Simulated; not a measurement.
System: Ti, space group P6_3/mmc (No. 194).

Starting cell:
```xyz
2
Lattice="2.9385 0.0000 0.0000 -1.4692 2.5448 0.0000 0.0000 0.0000 4.6506" Properties=species:S:1:pos:R:3 pbc="T T T"
Ti    0.0000    1.6965    1.1626
Ti    1.4693    0.8483    3.4879
```

One of the inputs:
```
crystal:
  lattice:
    - [2.8755703889, 0.0, 0.0]
    - [-1.4377851944, 2.4903170071, 0.0]
    - [0.0, 0.0, 4.5519987557]
  atoms:
    - { symbol: Ti, position: [0.3333333333, 0.6666666667, 0.25] }
    - { symbol: Ti, position: [0.6666666667, 0.3333333333, 0.75] }
basis:
  ecutwfc: 420
kpoints:
  mp_grid: { grid: [18, 18, 10] }
hamiltonian:
  xc: pbe
scf:
  occupations: { method: gaussian, width: 0.1 }
output:
  forces: true
  stress: true
  eigenvalues: true
relax:
  adjacent_minimum: "off"
  f_tol: 0.008
  max_steps: 50
  cell: { stress_tol: 0.08, p_target: 8.0 }
```

Run as:
```bash
dft run input.yaml --threads 1 --pin off --max-ram 2560MiB --backend cpu --events-out ev --progress --plain --runs-dir out
```

Calculation: volume, enthalpy and cell of a crystal along a series of hydrostatic pressures at zero temperature, keeping its symmetry; changes are against the given cell; the k mesh follows the cell and the gap; plane waves with PAW datasets, Γ-centred k mesh; energies extrapolated to zero smearing. Level: PBE, no spin polarisation.

wave cutoff 420 eV; occupations Gaussian; k mesh at zero pressure 18×18×10; smearing width at zero pressure 0.1 eV.

The change of b equals the change of a.

What does the calculation give for the volume change, change of a, change of c and enthalpy change against applied pressure? The applied pressure takes the values −3, 0, 3, 8, 15, 30, 60 GPa.

The volume change falls from 2.87 % at applied pressure −3 GPa to −27.12 % at 60 GPa. The change of a falls from 0.99 % at applied pressure −3 GPa to −10.58 % at 60 GPa. The change of c falls from 0.87 % at applied pressure −3 GPa to −8.84 % at 60 GPa. The enthalpy change rises from −0.33 eV/atom at applied pressure −3 GPa to 5.45 eV/atom at 60 GPa. The solid is metallic at every point.

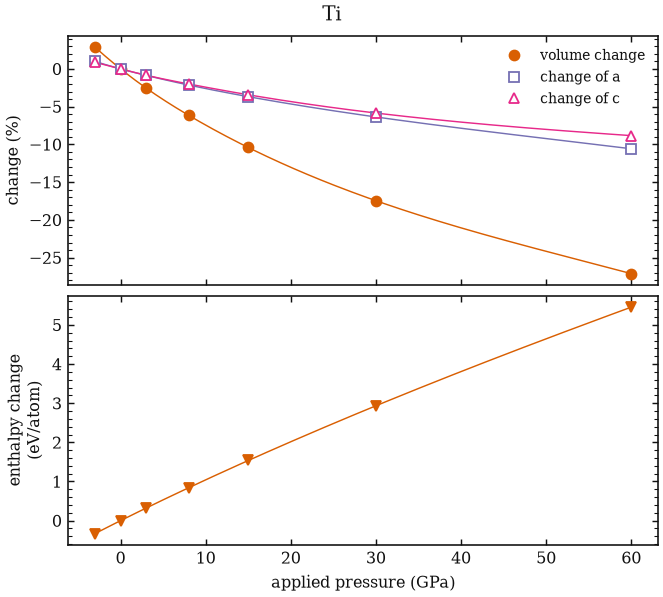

Limits of the calculation: far from the equilibrium volume.

Cost: 7 timed runs behind this (inputs of 2 atoms) took 18 to 36 s of wall time each (median 23 s), on one thread of Arm Neoverse V1 or Arm Neoverse V2. Among them: PBE cell relaxation, 36 s. The hosts were shared, and the program was a development build.
